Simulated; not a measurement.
# GdScGe: single-point calculation (part 4 of 4)

The same run, continued: GdScGe (slab, 12 atoms in the cell); DFT, PBE, plane waves, PAW, spin-polarised; cutoff 420 eV, 7×7×1 k-mesh, Gaussian smearing of 0.1 eV, collinear spins. The structure derives from a Materials Project entry. Some settings of this run were made unusual or wrong on purpose.

Geometry of the input (Å; fractional positions):
```
4.2596  0.0000  0.0000
0.0000  4.2596  0.0000
0.0000  0.0000  30.4476
Gd 0.0000  0.0000  0.2792
Ge 0.5000  0.5000  0.3059
Sc 0.0000  0.5000  0.3708
Sc 0.5000  0.0000  0.3708
Ge 0.5000  0.5000  0.4357
Gd 0.0000  0.0000  0.4625
Gd 0.5000  0.5000  0.5369
Ge 0.0000  0.0000  0.5645
Sc 0.5000  0.0000  0.6295
Sc 0.0000  0.5000  0.6295
Ge 0.0000  0.0000  0.6952
Gd 0.5000  0.5000  0.7174
```

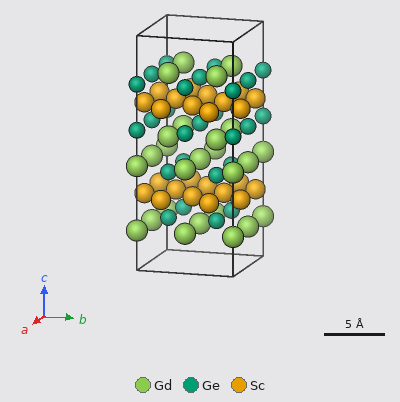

*The structure as given in the input (spheres-only view of the 2 × 2 repeat of the cell, with the vacuum cut short, seen slightly off an axis).*

**Output, continued**
```
  k-point 0 ↑: bands = ["-44.6666", "-44.6479", "-44.5634", "-44.5447", "-40.6887", "-40.6108", "-40.2470", "-40.2193", "-23.4794", "-23.4794", "-23.4576", "-23.4576", "-23.3010", "-23.2923", "-23.1879", "-23.1786", "-23.0860", "-23.0860", "-23.0644", "-23.0644", "-18.7562", "-18.7554", "-18.7554", "-18.7478", "-18.7452", "-18.7452", "-18.7444", "-18.7397", "-18.7333", "-18.7275", "-18.6739", "-18.6656", "-18.6636", "-18.6636", "-18.6614", "-18.6591", "-18.6582", "-18.6582", "-18.6572", "-18.6553", "-18.1957", "-18.1279", "-18.0622", "-18.0622", "-17.9881", "-17.9881", "-17.7182", "-17.6781", "-17.6781", "-17.5973", "-17.5583", "-17.5583", "-4.1570", "-3.9751", "-3.4735", "-3.2292", "-0.0374", "-0.0303", "-0.0303", "-0.0252", "0.0035", "0.0057", "0.0087", "0.0102", "0.0102", "0.0161", "0.0161", "0.0491", "0.0632", "0.0632", "0.1750", "0.1914", "0.1914", "0.1976", "0.2078", "0.2078", "0.2150", "0.2210", "0.2286", "0.2420", "0.2420", "0.2469", "0.2469", "0.2547", "0.9386", "1.1224", "2.6935", "2.7473", "3.2437", "3.4547", "3.4547", "3.5404", "3.5404", "3.6099", "3.7876", "4.2873", "4.4164", "4.5705", "4.5705", "4.6417", "4.6711", "4.7530", "4.7591", "4.7591", "4.9012", "5.3899", "5.5410", "5.7526", "6.0450", "6.0450", "6.7417", "6.8946", "6.8946", "7.0683", "7.0683", "7.0898", "7.1378", "7.1596", "7.4026", "7.4116", "7.6767", "7.9306", "7.9384"]
  k-point 1 ↑: bands = ["-44.6614", "-44.6427", "-44.5684", "-44.5498", "-40.6883", "-40.6104", "-40.2456", "-40.2199", "-23.4638", "-23.4611", "-23.4421", "-23.4394", "-23.2952", "-23.2865", "-23.1933", "-23.1840", "-23.1081", "-23.1053", "-23.0864", "-23.0836", "-18.7589", "-18.7586", "-18.7533", "-18.7505", "-18.7470", "-18.7468", "-18.7424", "-18.7396", "-18.7367", "-18.7274", "-18.6730", "-18.6705", "-18.6661", "-18.6637", "-18.6612", "-18.6588", "-18.6587", "-18.6571", "-18.6570", "-18.6548", "-18.1953", "-18.1273", "-18.0759", "-18.0553", "-18.0016", "-17.9799", "-17.7258", "-17.7058", "-17.6671", "-17.5833", "-17.5654", "-17.5591", "-4.0099", "-3.8431", "-3.3583", "-3.1410", "-0.0366", "-0.0340", "-0.0297", "-0.0232", "0.0005", "0.0037", "0.0079", "0.0110", "0.0131", "0.0136", "0.0220", "0.0462", "0.0606", "0.0696", "0.1773", "0.1890", "0.1951", "0.1986", "0.2055", "0.2119", "0.2131", "0.2205", "0.2256", "0.2387", "0.2436", "0.2466", "0.2499", "0.2514", "1.0991", "1.3026", "2.5185", "2.5786", "2.6890", "3.0404", "3.4310", "3.5263", "3.5498", "3.6636", "3.7241", "3.8473", "4.2380", "4.4095", "4.4468", "4.8107", "4.8567", "4.8572", "4.9295", "5.1165", "5.1635", "5.5306", "5.6451", "5.6823", "5.7655", "6.0999", "6.2093", "6.4926", "6.6934", "6.7988", "6.8810", "7.1696", "7.3804", "7.3856", "7.5512", "7.5766", "7.5985", "7.8020", "7.8289"]
  k-point 2 ↑: bands = ["-44.6470", "-44.6283", "-44.5826", "-44.5639", "-40.6874", "-40.6095", "-40.2422", "-40.2215", "-23.4191", "-23.4102", "-23.3976", "-23.3886", "-23.2791", "-23.2703", "-23.2085", "-23.1994", "-23.1672", "-23.1584", "-23.1454", "-23.1365", "-18.7699", "-18.7614", "-18.7538", "-18.7526", "-18.7520", "-18.7479", "-18.7412", "-18.7402", "-18.7391", "-18.7270", "-18.6783", "-18.6734", "-18.6710", "-18.6636", "-18.6603", "-18.6599", "-18.6580", "-18.6569", "-18.6563", "-18.6541", "-18.1945", "-18.1259", "-18.1062", "-18.0402", "-18.0315", "-17.9620", "-17.7513", "-17.7485", "-17.6393", "-17.5744", "-17.5690", "-17.5642", "-3.6310", "-3.5088", "-3.0743", "-2.9306", "-0.0414", "-0.0351", "-0.0286", "-0.0201", "-0.0044", "-0.0018", "0.0074", "0.0124", "0.0133", "0.0181", "0.0344", "0.0413", "0.0609", "0.0834", "0.1798", "0.1890", "0.1965", "0.2023", "0.2100", "0.2101", "0.2176", "0.2185", "0.2232", "0.2384", "0.2409", "0.2484", "0.2516", "0.2522", "1.3053", "1.6630", "1.8214", "1.9312", "2.0981", "2.3448", "3.3590", "3.5037", "3.6038", "3.6133", "3.6520", "3.8196", "3.8979", "3.9748", "4.6314", "4.8627", "4.8922", "5.1356", "5.2129", "5.3139", "5.3243", "5.6733", "5.7767", "5.7835", "5.8278", "6.2353", "6.2760", "6.3411", "6.5404", "6.7176", "6.8652", "7.0253", "7.0969", "7.3586", "7.4693", "7.4845", "7.6993", "7.8306", "7.8621"]
  k-point 9 ↓: bands = ["-44.5406", "-44.5398", "-44.5354", "-44.5347", "-37.5711", "-37.4977", "-37.0487", "-37.0337", "-23.5131", "-23.5046", "-23.4122", "-23.4059", "-23.1549", "-23.1501", "-23.1494", "-23.1445", "-23.0347", "-23.0268", "-22.9498", "-22.9461", "-18.7632", "-18.7630", "-18.7575", "-18.7569", "-18.7521", "-18.7521", "-18.7446", "-18.7430", "-18.7423", "-18.7306", "-18.6768", "-18.6731", "-18.6709", "-18.6707", "-18.6684", "-18.6665", "-18.6663", "-18.6657", "-18.6639", "-18.6616", "-15.8492", "-15.8377", "-15.8371", "-15.7960", "-15.7751", "-15.7746", "-15.4196", "-15.4194", "-15.2655", "-15.2213", "-15.2180", "-15.1806", "-2.9536", "-2.9282", "-2.8974", "-2.8892", "1.9184", "2.0447", "2.1166", "2.1762", "2.9790", "3.0148", "3.2608", "3.2671", "3.3045", "3.4145", "3.5083", "3.5338", "4.4255", "4.4345", "4.8262", "4.8579", "4.9777", "5.0025", "5.0247", "5.0356", "5.1443", "5.1644", "5.1723", "5.1821", "5.1840", "5.1940", "5.2220", "5.2330", "5.2333", "5.2362", "5.2492", "5.2936", "5.2937", "5.3228", "5.4763", "5.4814", "5.4826", "5.4853", "5.4954", "5.5018", "5.5067", "5.5217", "5.5264", "5.5322", "5.5361", "5.5690", "5.5727", "5.5777", "5.8074", "5.8568", "6.3258", "6.3988", "6.4687", "6.5742", "7.2527", "7.2537", "7.2912", "7.2925", "7.8098", "7.8175", "8.0508", "8.0899", "8.0926", "8.1411", "8.5824", "8.9564", "9.0455"]
```

**Outcome**

```tsv
quantity	value
outcome	converged
electrons treated	172
free energy	−63059.2832 eV
Fermi energy	4.909 eV
gap on the k-point mesh	none (metallic)
net moment of the cell	30.40 μB
integrated absolute moment	31.00 μB
largest force (length of the vector)	0.508 eV/Å
hardware	8 threads of Arm Neoverse N1, 16 GiB of memory available, shared host
wall time	3.2 min (CPU time 25 min)
peak memory	3 GiB
```

**Remarks**

A setting was made wrong on purpose: an extremely tight threshold (`scf.convergence.dr2_threshold`). The threshold was met all the same, at the cost of more iterations.
